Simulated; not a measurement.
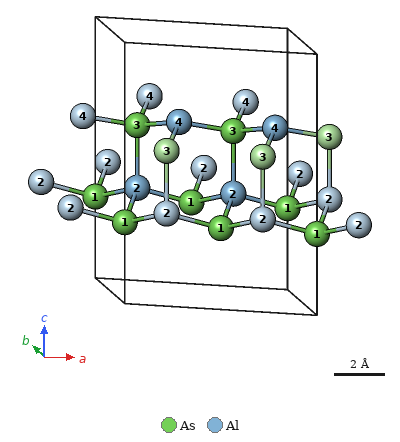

Figure 1. The input geometry (ball-and-stick view of the 2 × 1 repeat of the cell, with the vacuum cut short, seen slightly off an axis; neighbours outside the cell are drawn fainter; atoms are numbered from 1 in the order of the input). An atom can appear more than once, as a periodic image. Near neighbours in the periodic cell (some may lie outside the picture): As has 3 Al at 2.45 Å; Al has 4 As at 2.45 to 2.65 Å; As has 4 Al at 2.38 to 2.65 Å; Al has 3 As at 2.38 Å.

## Run report: AlAs, single-point calculation

AlAs (slab, 4 atoms in the cell), computed with DFT PBE+D3(BJ), scalar-relativistic, plane waves, PAW, PAW set soft_1, no spin polarisation.

The structure derives from an entry of the Crystallography Open Database. Figures and captions count atoms from 1; the log counts them from 0 in places.

**The program's output**
```
Engine: dft, x86_64-unknown-linux-gnu
Pseudopotentials: kind: paw
Pseudopotential: As, paw, valence charge 15, recommended cutoff 420 eV (normal), [file]
Pseudopotential: Al, paw, valence charge 3, recommended cutoff 420 eV (normal), [file]
Functional definition: PBE
  parameter kappa = 0.804
  parameter beta = 0.06672455060314922
  exchange = pbe_x(kappa = kappa, mu = beta*pi^2/3)
  correlation = pbe_c(beta = beta)
Crystal: 4 atoms, lattice volume = 297.912 Å³
Basis set: ecut = 420 eV, 5831 PW (Γ), exchange–correlation on 54×54×288 points (8 copies of the dense FFT grid, shifted against one another)
Bands: 22, of which v1, the nominal top of the filled ones, is band 18 counted from 1 (17 counted from 0)
Symmetry: 6 space group operations
Space group: P3m1 (ITA 156), of the structure as read, at distance tolerance 6.7e-5 Å
k-points: 12 of 81 (time reversal used)
Non-local potential: As, projectors of the file, l = 0: 2, l = 1: 2, l = 2: 3, l = 3: 1
Non-local potential: Al, projectors of the file, l = 0: 2, l = 1: 2, l = 2: 1
PAW form: soft (Blöchl's): semilocal exchange-correlation on the pseudo side does not see the compensation charge
PAW one-centre angular grid: As, 590 points (default); XC on 64 Gauss nodes
PAW one-centre angular grid: Al, 110 points (default); XC on 64 Gauss nodes
Initial density: superposition of atomic densities (neutral atoms: chi_scale 0, normalization atom)
Initial wavefunctions: pseudopotential atomic-orbital guess
Functional: x = pbe(κ = 0.804, μ = 0.2195149727645171), c = pbe(β = 0.06672455060314922)
SCF iter   1: F=—  HF=-10789.462896 eV  |F-HF|=—  |Δ(HF+E_count)|=         —  Δρ=2.32e-2  dr2=6.35e0  ethr=3.10e-3  p=-0.000 e·Å  D=-8.99e-9 V/Å  ΔV_dip=0.00 eV  dr2_dipole=1.59e0  V_vac-E_F(+/−)=5.93/5.93 eV  ⟨swp⟩=7.6  Hψ=1423  notcnv=0
efield: sawtooth ramp at fractional position 0.7609 (placed from the atoms, in the widest stretch of the axis that holds none; the zero of the levels goes with the place), width 0.0400; the density the first Hamiltonian is built on has a dipole p = -0.000 e·Å; the dipole correction subtracts the counter field D = -8.99e-9 V/Å, which shifts the + side's vacuum level by +0.00 eV against the − side's; the planar-averaged density in the ramp window peaks in size at 5.1e-8 e/Å³
preconditioner: auto → Resta (q_TF=auto, 1.918 Å⁻¹)  ε∞=2.1  [insulator: Δε(μ)=2.179 eV  Ē_g=8.140 eV  σ=0.050 eV  W_gap=1.00  n_scr=42 (ndim 8)  ℏωp=8.6 eV  f_vac=0.613  D(μ)=0.00/eV (n_scr^D=0)  ε∞_Penn≈2.1  vacuum switching on, ρ_ref=4.8e-3 e/Å³]
SCF iter   2: F=—  HF=-10792.355185 eV  |F-HF|=—  |Δ(HF+E_count)|=    2.89e0  Δρ=3.67e-2  dr2=9.28e1  ethr=3.10e-3  p=0.561 e·Å  D=3.41e-1 V/Å  ΔV_dip=-7.31 eV  dr2_dipole=3.62e1  V_vac-E_F(+/−)=0.96/8.27 eV  ⟨swp⟩=5.5  Hψ=639  notcnv=0  recentre
preconditioner: auto → LDOS  [insulator: Δε(μ)=0.053 eV  Ē_g=6.405 eV  σ=0.050 eV  W_gap=0.53  n_scr=42 (ndim 8)  ℏωp=8.4 eV  f_vac=0.619  D(μ)=5.81/eV (n_scr^D=30)  ε∞_Penn≈2.7  β→1.0]
SCF iter   3: F=—  HF=-10789.107932 eV  |F-HF|=—  |Δ(HF+E_count)|=    3.25e0  Δρ=1.89e-2  dr2=4.64e0  ethr=3.10e-3  p=0.024 e·Å  D=1.45e-2 V/Å  ΔV_dip=-0.31 eV  dr2_dipole=1.23e0  V_vac-E_F(+/−)=5.52/5.83 eV  ⟨swp⟩=4.3  Hψ=599  notcnv=0  defer=3
SCF iter   4: F=—  HF=-10788.557410 eV  |F-HF|=—  |Δ(HF+E_count)|=   5.51e-1  Δρ=1.28e-2  dr2=1.79e0  ethr=3.10e-3  p=0.129 e·Å  D=7.81e-2 V/Å  ΔV_dip=-1.67 eV  dr2_dipole=4.03e-1  V_vac-E_F(+/−)=4.35/6.03 eV  ⟨swp⟩=3.1  Hψ=422  notcnv=0  defer=1
SCF iter   5: F=—  HF=-10788.437009 eV  |F-HF|=—  |Δ(HF+E_count)|=   1.20e-1  Δρ=8.89e-3  dr2=4.19e0  ethr=3.10e-3  p=0.267 e·Å  D=1.62e-1 V/Å  ΔV_dip=-3.48 eV  dr2_dipole=1.56e0  V_vac-E_F(+/−)=2.27/5.74 eV  ⟨swp⟩=3.6  Hψ=556  notcnv=0  recentre
SCF iter   6: F=—  HF=-10788.286203 eV  |F-HF|=—  |Δ(HF+E_count)|=   1.51e-1  Δρ=3.71e-3  dr2=8.82e-2  ethr=3.10e-3  p=0.192 e·Å  D=1.17e-1 V/Å  ΔV_dip=-2.51 eV  dr2_dipole=8.69e-3  V_vac-E_F(+/−)=3.27/5.78 eV  ⟨swp⟩=2.8  Hψ=414  notcnv=0
SCF iter   7: F=—  HF=-10788.274592 eV  |F-HF|=—  |Δ(HF+E_count)|=   1.16e-2  Δρ=1.14e-3  dr2=6.73e-2  ethr=2.45e-4  p=0.210 e·Å  D=1.28e-1 V/Å  ΔV_dip=-2.74 eV  dr2_dipole=2.58e-2  V_vac-E_F(+/−)=2.89/5.62 eV  ⟨swp⟩=3.3  Hψ=396  notcnv=0
SCF iter   8: F=—  HF=-10788.273069 eV  |F-HF|=—  |Δ(HF+E_count)|=   1.52e-3  Δρ=8.01e-4  dr2=4.13e-2  ethr=1.87e-4  p=0.206 e·Å  D=1.25e-1 V/Å  ΔV_dip=-2.68 eV  dr2_dipole=1.56e-2  V_vac-E_F(+/−)=2.88/5.56 eV  ⟨swp⟩=1.2  Hψ=322  notcnv=0
SCF iter   9: F=—  HF=-10788.271922 eV  |F-HF|=—  |Δ(HF+E_count)|=   1.15e-3  Δρ=6.10e-4  dr2=2.31e-2  ethr=1.15e-4  p=0.203 e·Å  D=1.23e-1 V/Å  ΔV_dip=-2.65 eV  dr2_dipole=8.92e-3  V_vac-E_F(+/−)=2.90/5.54 eV  ⟨swp⟩=1.2  Hψ=267  notcnv=0
SCF iter  10: F=—  HF=-10788.270620 eV  |F-HF|=—  |Δ(HF+E_count)|=   1.30e-3  Δρ=2.34e-4  dr2=3.28e-3  ethr=6.41e-5  p=0.198 e·Å  D=1.20e-1 V/Å  ΔV_dip=-2.58 eV  dr2_dipole=1.28e-3  V_vac-E_F(+/−)=2.94/5.52 eV  ⟨swp⟩=1.2  Hψ=266  notcnv=0
SCF iter  11: F=—  HF=-10788.270396 eV  |F-HF|=—  |Δ(HF+E_count)|=   2.24e-4  Δρ=4.02e-5  dr2=8.21e-5  ethr=9.12e-6  p=0.195 e·Å  D=1.18e-1 V/Å  ΔV_dip=-2.53 eV  dr2_dipole=3.07e-5  V_vac-E_F(+/−)=2.98/5.51 eV  ⟨swp⟩=1.0  Hψ=304  notcnv=0
SCF iter  12: F=—  HF=-10788.270326 eV  |F-HF|=—  |Δ(HF+E_count)|=   6.93e-5  Δρ=1.68e-5  dr2=1.01e-5  ethr=2.28e-7  p=0.194 e·Å  D=1.18e-1 V/Å  ΔV_dip=-2.53 eV  dr2_dipole=4.07e-6  V_vac-E_F(+/−)=2.98/5.51 eV  ⟨swp⟩=1.9  Hψ=313  notcnv=0
SCF iter  13: F=—  HF=-10788.270326 eV  |F-HF|=—  |Δ(HF+E_count)|=   5.63e-7  Δρ=2.39e-6  dr2=1.21e-7  ethr=2.80e-8  p=0.194 e·Å  D=1.18e-1 V/Å  ΔV_dip=-2.53 eV  dr2_dipole=3.68e-8  V_vac-E_F(+/−)=2.99/5.51 eV  ⟨swp⟩=1.3  Hψ=281  notcnv=0
SCF iter  14: F=-10788.270326 eV  HF=-10788.270326 eV  |F-HF|=1.90e-8  |Δ(HF+E_count)|=   2.53e-8  Δρ=7.35e-7  dr2=1.66e-8  ethr=2.78e-10  p=0.194 e·Å  D=1.18e-1 V/Å  ΔV_dip=-2.53 eV  dr2_dipole=5.24e-9  V_vac-E_F(+/−)=2.99/5.51 eV  ⟨swp⟩=9.2  Hψ=1319  notcnv=0
SCF 1 converged in 14 iterations: F = -10788.270326 eV  dr2 = 1.66e-8
  greatest PAW one-centre occupation: 0.999 electrons in one spin orbital (limit 2), on the As atom at site 0 (counted from 0), in its partial waves of l = 2
```

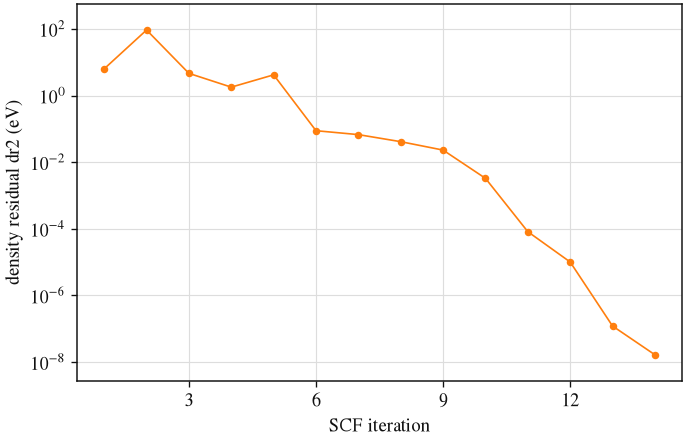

Figure 2. Convergence of the self-consistent field: density residual dr2 against the SCF iteration. The residual falls unevenly and jumps up by a factor of two or more 2 times on the way down.

```
SCF converged after 14 iterations
Free energy (F): -10788.270326 eV
Harris-Foulkes:  -10788.270326 eV  (|F-HF|=1.90e-8)
Internal energy: -10788.270199 eV  (E = F + TS)
E sigma→0 (E₀):  -10788.270262 eV
Entropy (-TS):   -0.000127 eV (-0.032 meV/atom)
Fermi energy:    -0.849777 eV
Dipole field:    D = 0.117841 V/Å  (p = 0.194009 e·Å, saw-weighted, corrected)
Work function:   Φ+ = 2.9855 eV   Φ− = 5.5128 eV
Levels:          The Fermi level and band energies are counted from a zero that moves with the ramp; work functions are not
--- Per-component energies (eV) ---
  E_band       = -817.665028
  E_kinetic    = 237.614235
  E_local      = -20078.760548  (includes V_loc(G=0)·N_el)
  E_nonlocal   = -765.947186
  E_hartree    = 10111.571510
  E_xc         = -214.140550
  E_vxc        = -202.950823  (∫ρ·V_xc dr)
  E_paw        = -4965.687363  (= ΣΔE_a)
  E_vpaw       = -231.522582  (= ΣTr[D̂ρ^β])
  E_aug_tail   = -0.000014  (compensation charges beyond the density's cutoff)
  E_efield     = 0.011431  (sawtooth field / dipole correction)
  E_vefield    = 0.763409  (∫n·V_field dr)
  E_ewald      = 4887.908578
  E_disp       = -0.840294  (pairwise vdW)
  E_smearing   = -0.000127  (= −TS)
  E_closure    = -0.000000  (closes the sum)
  Σ components = -10788.270326   (vs F -10788.270326, Δ=0.00e0)
--- Forces (eV/Å), atoms counted from 1 ---
  atom   1  As     0.00000000    -0.00000000     0.66314170
  atom   2  Al    -0.00000000     0.00000000    -0.66856748
  atom   3  As     0.00000000     0.00000000     0.00583579
  atom   4  Al    -0.00000000    -0.00000000    -0.00043760
  max |Σ_I F_I| component: 2.76e-5 eV/Å
--- Band table (eV; the first three rows and the last of 12) ---
  k-point 0: bands = ["-36.9916", "-36.9829", "-36.9829", "-36.9750", "-36.9750", "-35.1321", "-35.1244", "-35.1244", "-35.1034", "-35.1034", "-13.8047", "-11.5797", "-6.0003", "-3.1868", "-3.1868", "-2.7224", "-0.9272", "-0.9272", "-0.3848", "0.3030", "1.7802", "2.2091"]
  k-point 1: bands = ["-36.9915", "-36.9830", "-36.9829", "-36.9750", "-36.9749", "-35.1320", "-35.1244", "-35.1244", "-35.1034", "-35.1032", "-13.7056", "-11.4807", "-5.9370", "-4.1267", "-3.3636", "-2.5360", "-1.7468", "-1.1042", "-0.0723", "0.7249", "2.0663", "2.2198"]
  k-point 2: bands = ["-36.9913", "-36.9831", "-36.9827", "-36.9751", "-36.9747", "-35.1318", "-35.1246", "-35.1244", "-35.1034", "-35.1028", "-13.4279", "-11.2041", "-6.0205", "-5.2719", "-3.7396", "-3.2785", "-2.0021", "-1.4841", "-0.1307", "0.6699", "2.2077", "2.7420"]
  k-point 11: bands = ["-36.9906", "-36.9830", "-36.9826", "-36.9747", "-36.9747", "-35.1313", "-35.1247", "-35.1246", "-35.1027", "-35.1025", "-12.5142", "-10.3057", "-7.5900", "-5.9270", "-5.8650", "-3.8364", "-3.4998", "-1.3252", "-0.7724", "2.1437", "2.1910", "3.1656"]
```

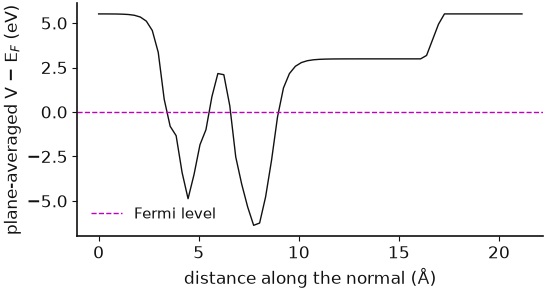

Figure 3. Plane average of the electrostatic potential energy of an electron across the cell, from the Fermi level. The vacuum level lies 2.99 eV above the Fermi level on the upper side and 5.51 eV on the lower.

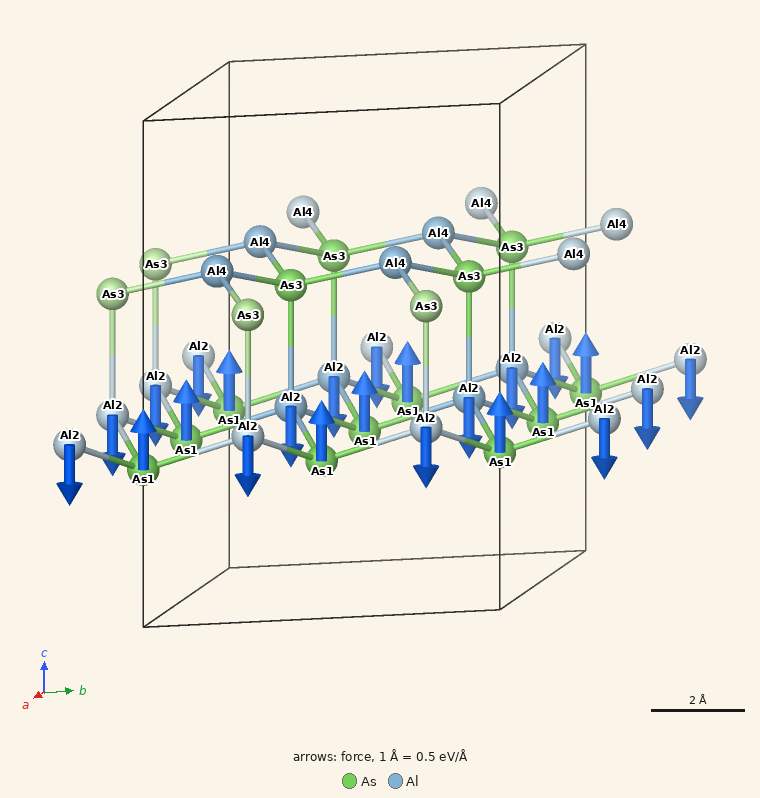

Figure 4. Forces on the atoms as blue arrows (ball-and-stick view of the 2 × 2 repeat of the cell, with the vacuum cut short, seen slightly off an axis; neighbours outside the cell are drawn fainter; atoms are numbered from 1 in the order of the input); the smallest are left out. The largest act on Al2 (0.67 eV/Å); As1 (0.66 eV/Å). The geometry is not a stationary point of this energy.

This output came from the following input.

**Input**
```yaml
crystal:
  lattice:
    - [4.0049767185, 0.0, 0.0]
    - [-2.0024883593, 3.4684115798, 0.0]
    - [0.0, 0.0, 21.446572613]
  atoms:
    - { symbol: As, position: [0.0, 0.0, 0.186509988] }
    - { symbol: Al, position: [0.3333333333, 0.6666666667, 0.2246285473] }
    - { symbol: As, position: [0.3333333333, 0.6666666667, 0.3480331013] }
    - { symbol: Al, position: [0.6666666667, 0.3333333333, 0.3751915403] }
basis:
  ecutwfc: 420
kpoints:
  mp_grid: { grid: [9, 9, 1] }
hamiltonian:
  xc: pbe
  pseudopotentials: { kind: paw, paw: { folder: soft_1 } }
  dispersion: d3bj
scf:
  occupations: { method: gaussian, width: 0.05 }
output:
  forces: true
  eigenvalues: true
efield:
  axis: 3
  dipole_correction: true
  ramp_width: 0.04
```

Launch command:
```bash
dft run input.yaml --threads 1 --pin off --max-ram 3072MiB --backend cpu --events-out ev --progress --plain --runs-dir out
```

**Results in brief**

| quantity | value |
| --- | --- |
| outcome | converged |
| electrons treated | 36 |
| free energy | −10788.2703 eV |
| work function, top face | 2.99 eV |
| work function, bottom face | 5.51 eV |
| Fermi energy | −0.850 eV |
| gap on the k-point mesh | 0.15 eV |
| work function (upper face) | 2.99 eV |
| largest force (length of the vector) | 0.669 eV/Å |
| hardware | 1 thread of AMD EPYC (Zen 5), 128 GiB of memory available, shared host |
| wall time | 3.6 s |
| peak memory | 0.47 GiB |
